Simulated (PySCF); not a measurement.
## AlP: 7 runs along one coordinate

System: AlP (F-43m, 2 atoms in the cell).
Method: Kohn-Sham DFT of a periodic cell in Gaussian orbitals, PBEsol, DZVP-MOLOPT-SR/GTH-PBE, no spin polarisation (PySCF 2.14.0).

The 7 runs differ only in the geometry, by an even scaling of the cell at fixed fractional positions. The structure derives from an entry of the Crystallography Open Database.

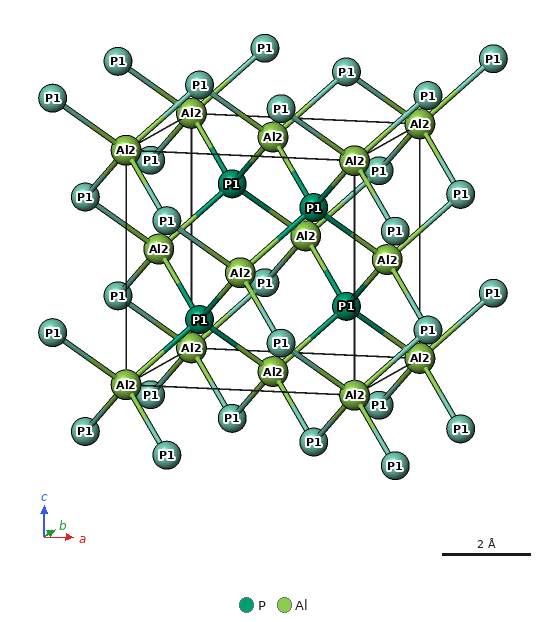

Figure 1. The structure of run 4 (ball-and-stick view of the cell 4 times as large as that of the calculation, set on its symmetry axes, seen slightly off an axis; neighbours outside the cell are drawn fainter; atoms are numbered from 1 in the order of the input). An atom can appear more than once, as a periodic image.

**Input of run 4**
```python
import json
import numpy as np
from pyscf.pbc import gto, scf, dft, df

cell = gto.Cell()
cell.basis = {'Al': 'DZVP-MOLOPT-SR-GTH-q3', 'P': 'DZVP-MOLOPT-SR-GTH-q5'}
cell.pseudo = {'Al': 'GTH-PBE-q3', 'P': 'GTH-PBE-q5'}
cell.fromfile('AlP.cif')
cell.ke_cutoff = 50  # hartree
cell.exp_to_discard = 0.02
cell.precision = 1e-08
cell.space_group_symmetry = True
cell.symmorphic = False
cell.max_memory = 5040  # MB
cell.verbose = 4
cell.build()

res = {}
kpts = cell.make_kpts([7, 7, 7], space_group_symmetry=True, time_reversal_symmetry=True)
cell.space_group_symmetry = False  # the mesh holds the operations; no search on the supercells of the integral code
mf = dft.KRKS(cell, kpts, xc='pbesol')
mf = mf.multigrid_numint()
mf = mf.smearing(sigma=0.00183747, method='fermi')  # hartree
mf.conv_tol = 1e-07
mf.max_cycle = 60

mf.kernel()
res.update(converged=bool(mf.converged), e_tot=mf.e_tot, nelec=cell.nelectron, nao=cell.nao, mesh=list(map(int, cell.mesh)), a=cell.lattice_vectors().tolist(), coords=cell.atom_coords().tolist(),
           mo_energy=[np.real(x).tolist() for x in mf.mo_energy], mo_occ=[np.real(x).tolist() for x in mf.mo_occ])
res.update(e_free=mf.e_free, e_zero=mf.e_zero)
res.update(kpts=kpts.kpts_scaled_ibz.tolist(), weights=kpts.weights_ibz.tolist())
res['parts'] = {k: float(np.real(v)) for k, v in mf.scf_summary.items() if np.isscalar(v)}
json.dump(res, open('results.json', 'w'))
if not mf.converged:
    raise SystemExit('SCF not converged')

print('levels (eV)')
for i, kp in enumerate(res['kpts'][:40]):
    print('k %7.4f %7.4f %7.4f  ' % tuple(kp), ' '.join('%.3f' % (x * 27.211386) for x in res['mo_energy'][i][:9]))

mf = mf.to_khf()  # unfold to the whole mesh
kpts = mf.kpts
# Mulliken populations
dm, s = np.asarray(mf.make_rdm1()), np.asarray(mf.get_ovlp())
sites = cell.aoslice_by_atom()[:, 2:]
tot = np.einsum('kij,kji->i', dm, s).real / len(kpts)
res['mulliken'] = [cell.atom_charge(i) - tot[a0:a1].sum() for i, (a0, a1) in enumerate(sites)]
print('Mulliken charges', np.round(res['mulliken'], 5))
res['done'] = True
json.dump(res, open('results.json', 'w'))
```

**File AlP.cif of run 4**
```
data_AlP
_cell_length_a 3.85443906
_cell_length_b 3.85443906
_cell_length_c 3.85443906
_cell_angle_alpha 60.00000000
_cell_angle_beta 60.00000000
_cell_angle_gamma 60.00000000
_space_group_name_H-M_alt 'P1'
_space_group_name_Hall 'P 1'
_space_group_IT_number 1
loop_
_space_group_symop_operation_xyz
'x,y,z'
loop_
_atom_site_label
_atom_site_type_symbol
_atom_site_symmetry_multiplicity
_atom_site_Wyckoff_symbol
_atom_site_fract_x
_atom_site_fract_y
_atom_site_fract_z
_atom_site_occupancy
P1 P 1 a 0.7500000000 0.7500000000 0.7500000000 1
Al1 Al 1 a 0.0000000000 0.0000000000 0.0000000000 1
```

Command:
```bash
OMP_NUM_THREADS=4 python -u run.py > log
```

Lattice vectors (Å) and fractional positions of run 4:
```
   0.000000    2.725500    2.725500
   2.725500    0.000000    2.725500
   2.725500    2.725500    0.000000
P   0.750000  0.750000  0.750000
Al  0.000000  0.000000  0.000000
```

Run 3 has the same physical settings and fractional positions; its lattice vectors (Å) are:
```
   0.000000    2.707208    2.707208
   2.707208    0.000000    2.707208
   2.707208    2.707208    0.000000
```

**Results, with one run withheld**

```csv
run,volume per atom (Å³),"free energy per atom, from the lowest run given (meV)",gap on the mesh (eV)
1,19.031,44.48,1.45
2,19.436,25.25,1.50
3,19.841,?,?
4,20.246,3.53,1.57
5,20.651,0.00,1.61
6,21.056,0.76,1.64
7,21.461,5.40,1.67
```

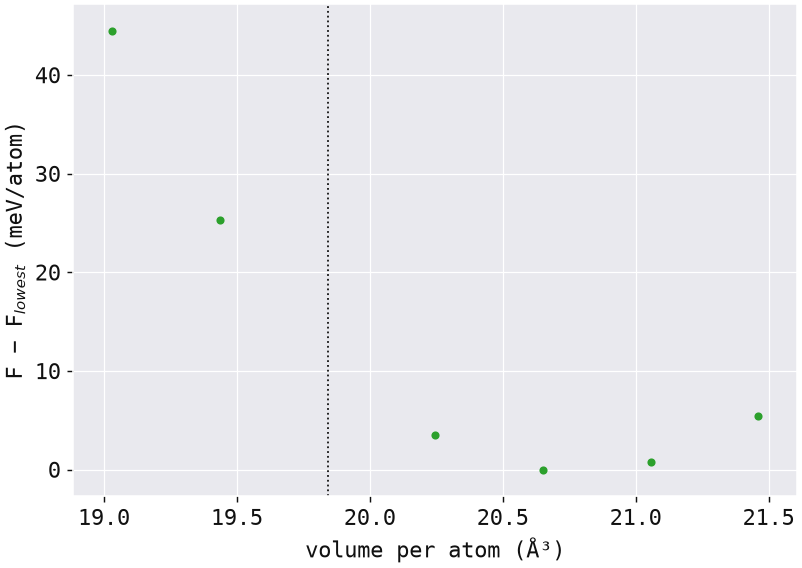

Figure 2. Free energy per atom of the runs given; the dotted line marks run 3.

Fit the runs given and predict run 3.

A cubic polynomial in V^(−2/3) (the Birch–Murnaghan form), fitted to the 6 runs given, misses them by under 0.01 meV per atom. With x = V^(−2/3) − 0.13445 Å⁻², it reads F = 3.0011 + 2999.8 x + 7.024e+05 x² + 42624 x³ (meV per atom). At run 3 it gives 11.78 meV per atom, and the run itself gives 11.78. The fit has its minimum at 20.777 Å³ per atom, where V d²F/dV² gives 84.3 GPa: the bulk modulus at this level, since symmetry fixes the shape and the positions. The gap on the mesh goes, without turning, from 1.45 eV in run 1 to 1.67 eV in run 7; run 3 has 1.54 eV. These are gaps of this functional on this mesh, which can miss the band edges; they aren't the measured gap.

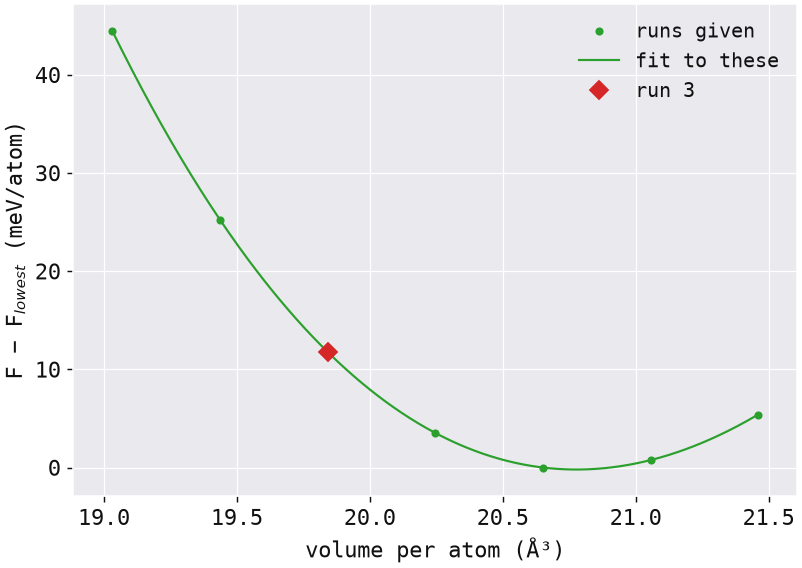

Figure 3. The fit and the withheld run.

**Output, shortened to warnings, some set-up lines, iterations and results (run 3)**
```
k-points in IBZ                         weights
[...]
cycle= 1 E= -8.68571766658731  delta_E= -0.0665  |g|= 0.293  |ddm|= 11.2
cycle= 2 E= -8.68608451336212  delta_E= -0.000367  |g|= 0.268  |ddm|= 1.43
cycle= 3 E= -8.68795200744549  delta_E= -0.00187  |g|= 0.00535  |ddm|= 0.677
cycle= 4 E= -8.68795348852691  delta_E= -1.48e-06  |g|= 0.000287  |ddm|= 0.0234
cycle= 5 E= -8.68795349238015  delta_E= -3.85e-09  |g|= 6.9e-06  |ddm|= 0.00132
    sigma = 0.00183747  Optimized mu = 0.223283426277  entropy = 1.92906846993e-07
nelec by numeric integration = 8.000000000000002
    Total E(T) = -8.68795349238045  Free energy = -8.68795349273491  E0 = -8.68795349255768
Extra cycle  E= -8.68795349238045  delta_E= -3.02e-13  |g|= 6.65e-06  |ddm|= 3.45e-05
converged SCF energy = -8.68795349238045
levels (eV)
k  0.0000  0.0000  0.0000   -6.352 5.321 5.321 5.321 8.744 9.904 9.904 9.904 14.792
k  0.5714  0.5714 -0.0000   -4.136 0.182 3.214 3.214 6.857 7.900 15.731 15.731 17.908
k  0.5714  0.5714  0.5714   -4.747 -0.133 4.572 4.572 8.203 10.244 10.244 14.492 16.903
k  0.7143  0.7143 -0.0000   -5.191 1.874 3.768 3.768 7.802 9.199 13.144 13.144 14.884
k  0.7143  0.7143  0.2857   -4.104 0.166 1.987 3.698 7.951 11.216 13.030 13.078 15.916
k  0.7143  0.7143  0.4286   -4.411 0.541 1.931 4.171 8.650 12.019 12.232 12.669 14.095
k  0.7143  0.7143  0.7143   -5.490 1.511 4.788 4.788 8.561 10.518 10.518 13.007 14.913
k  0.8571  0.4286  0.4286   -3.903 -0.003 2.381 3.271 7.197 8.778 15.544 15.883 16.110
k  0.8571  0.5714  0.2857   -3.932 0.294 1.752 2.935 8.958 11.154 12.379 12.847 15.749
k  0.8571  0.5714  0.4286   -4.056 0.279 2.443 2.847 8.274 9.418 12.836 15.488 15.748
k  0.8571  0.5714  0.5714   -4.557 0.769 2.932 3.545 7.732 9.299 13.219 13.541 17.196
k  0.8571  0.7143  0.4286   -4.317 0.274 2.391 3.629 9.287 10.233 12.040 13.227 15.252
k  0.8571  0.7143  0.5714   -4.964 1.286 2.965 4.089 9.131 10.378 10.899 12.859 14.983
k  0.8571  0.8571 -0.0000   -6.050 3.943 4.706 4.706 9.118 10.046 10.952 10.952 13.592
k  0.8571  0.8571  0.1429   -5.545 2.188 4.287 4.290 8.917 10.380 11.370 11.597 14.449
k  0.8571  0.8571  0.2857   -4.796 0.413 3.719 4.140 8.734 10.378 11.317 12.430 16.574
k  0.8571  0.8571  0.4286   -4.470 -0.183 3.347 4.307 8.823 10.233 10.936 14.047 16.347
k  0.8571  0.8571  0.5714   -5.053 0.944 3.362 4.713 9.273 10.500 10.856 12.771 14.058
k  0.8571  0.8571  0.7143   -5.759 2.690 3.992 5.120 9.718 10.219 10.483 11.706 13.573
k  0.8571  0.8571  0.8571   -6.126 3.780 5.128 5.128 9.080 10.269 10.269 10.765 14.476
Mulliken charges [-0.45775  0.45775]
```

Timing: 7 timed runs behind this (inputs of 2 atoms) took 31 to 33 s of wall time each (median 32 s), on 4 threads of Arm Neoverse V1. The hosts were shared with other jobs.
